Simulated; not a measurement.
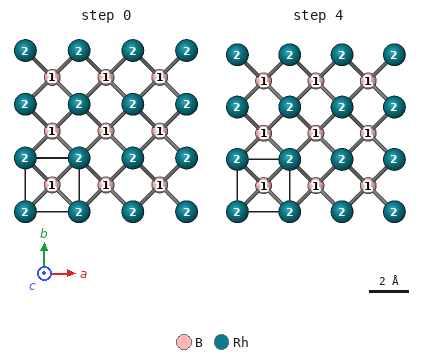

The structure of solid BRh (a generated structure, set up in Pm-3m) (coarse preliminary run) before (left) and after (right) a relaxation, at one scale.

Style: ball-and-stick. Shown: the cell of the calculation, repeated 3 × 3 × 1 with one cell outlined, along the c axis.

Case: In → B on all its sites, cell and atoms relaxed.

Method: DFT PBE, scalar-relativistic, plane waves, PAW.

Input file:
```yaml
crystal:
  lattice:
    - [2.7789278408, 0.0, 0.0]
    - [0.0, 2.7789278408, 0.0]
    - [0.0, 0.0, 2.7789278408]
  atoms:
    - { symbol: B, position: [0.5, 0.5, 0.5] }
    - { symbol: Rh, position: [0.0, 0.0, 0.0] }
basis:
  ecutwfc: 420
kpoints:
  mp_grid: { grid: [8, 8, 8] }
hamiltonian:
  xc: pbe
scf:
  occupations: { method: gaussian, width: 0.1 }
output:
  forces: true
  stress: true
  eigenvalues: true
relax:
  adjacent_minimum: "off"
  f_tol: 0.05
  max_steps: 60
  cell: { stress_tol: 0.5 }
```

**Describe what moved and what it gained.**

Over 3 accepted moves (4 points after the start) the energy falls by 53.9 meV per atom. All forces vanish by symmetry, so only the cell relaxes. The pressure goes from −19.53 to −0.11 GPa. The SCF was repeated once at an unchanged geometry on a basis and grid sized afresh for the cell, which shifted the energy by 0.7 meV per atom at most. The atoms keep their places relative to the cell (all moves are under 0.005 Å). Cell: a = b = c 2.779 → 2.707 Å (−2.6 %). Volume −7.6 %. Among the contacts that change: Rh2–Rh2 2.779 → 2.707 Å, B1–Rh2 2.407 → 2.344 Å. The space group stays Pm-3m (No. 221).

Timing: the PBE cell relaxation behind this (2 atoms in its input) took 3.5 s (wall time) on one thread (processor not recorded). The program was a development build.
